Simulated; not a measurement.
Consider SnS.

Input

```
crystal:
  lattice:
    - [11.2, 0.0, 0.0]
    - [0.0, 3.987, 0.0]
    - [0.0, 0.0, 4.334]
  atoms:
    - { symbol: Sn, position: [0.1194, 0.25, 0.1198] }
    - { symbol: Sn, position: [0.3806, 0.75, 0.6198] }
    - { symbol: Sn, position: [0.6194, 0.25, 0.3802] }
    - { symbol: Sn, position: [0.8806, 0.75, 0.8802] }
    - { symbol: S, position: [0.8508, 0.25, 0.4793] }
    - { symbol: S, position: [0.6492, 0.75, 0.9793] }
    - { symbol: S, position: [0.3508, 0.25, 0.0207] }
    - { symbol: S, position: [0.1492, 0.75, 0.5207] }
basis:
  ecutwfc: 420
kpoints:
  mp_grid: { grid: [4, 8, 6] }
hamiltonian:
  xc: pbe
scf:
  occupations: { method: gaussian, width: 0.02 }
output:
  forces: true
  stress: true
  eigenvalues: true
  write_density: true
  write_potential: true
  elf: true
  volumetric_format: npy
relax:
  adjacent_minimum: "off"
  f_tol: 0.005
  max_steps: 80
  cell: { stress_tol: 0.05 }
```

Launched as:

```sh
dft run input.yaml --threads 2 --pin off --max-ram 5120MiB --backend cpu --events-out ev --progress --plain --runs-dir out
```

Below, planes, directions and counts refer to the conventional cell (a = 11.45 Å, b = 4.02 Å, c = 4.45 Å, α = 90.00°, β = 90.00°, γ = 90.00°).

The fields are those of the run's last geometry, not of the input's.

Space group Pnma.

Method: DFT PBE, scalar-relativistic, plane waves, PAW.

What will maps of the valence pseudo-density and electron localisation function show?

Answer. Sn–S (2.66 Å): ρ at the midpoint is about 0.37 e/Å³; the ELF peaks at about 0.85 in the valence shell of S, 0.9 Å from its nucleus, and is about 0.50 at the midpoint.

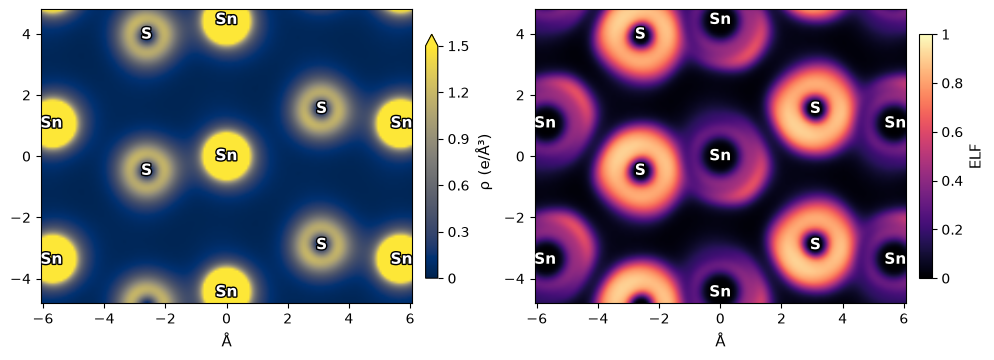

Computed valence pseudo-density and electron localisation function on the (010) plane of the conventional cell, in this order. 

The density is the valence pseudo-density of a PAW calculation; it isn't the true density close to the nuclei.

A run of the PBE cell relaxation behind this (8 atoms in its input) took 3.2 min of wall time on 2 threads of Intel Xeon Platinum 8259CL (Skylake/Cascade Lake), with a peak memory of 0.8 GiB. The host was shared, and the program was a development build.
